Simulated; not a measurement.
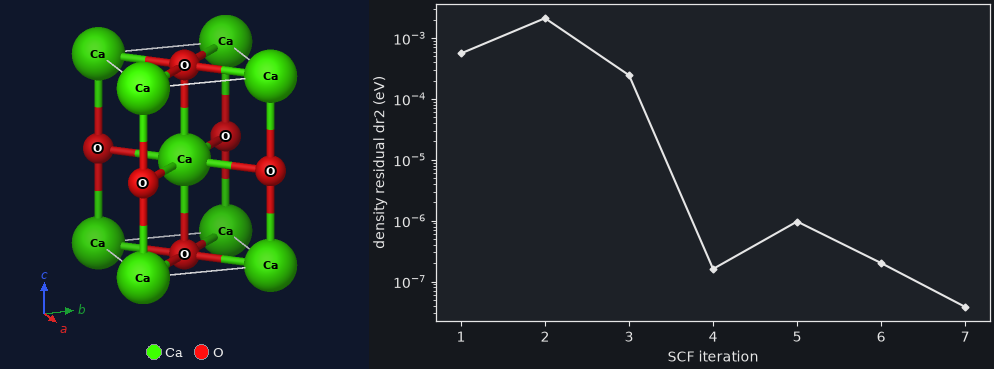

Beside the plot: the structure in its conventional cell.

Plot: SCF iterations of a calculation: density residual dr2. CaO (I4/mmm, 2 atoms in the cell; z stretched by +2 % at fixed volume); the program, DFT, PBE, PAW with the program's default frozen-core files, scalar-relativistic; cutoff 420 eV, 11×11×11 k-mesh, Fermi–Dirac smearing of 0.02 eV. The starting density is a sum of atomic densities corrected by a trained network, so the first residual is already small.

It converged, after 7 iterations. The residual falls unevenly and jumps up by a factor of two or more twice on the way down. The residual starts near 6 × 10⁻⁴ and ends near 4 × 10⁻⁸ eV.

Run time: the run behind this (2 atoms in its input) took 3.1 s (wall time) on one thread (processor not recorded). The program was a development build.
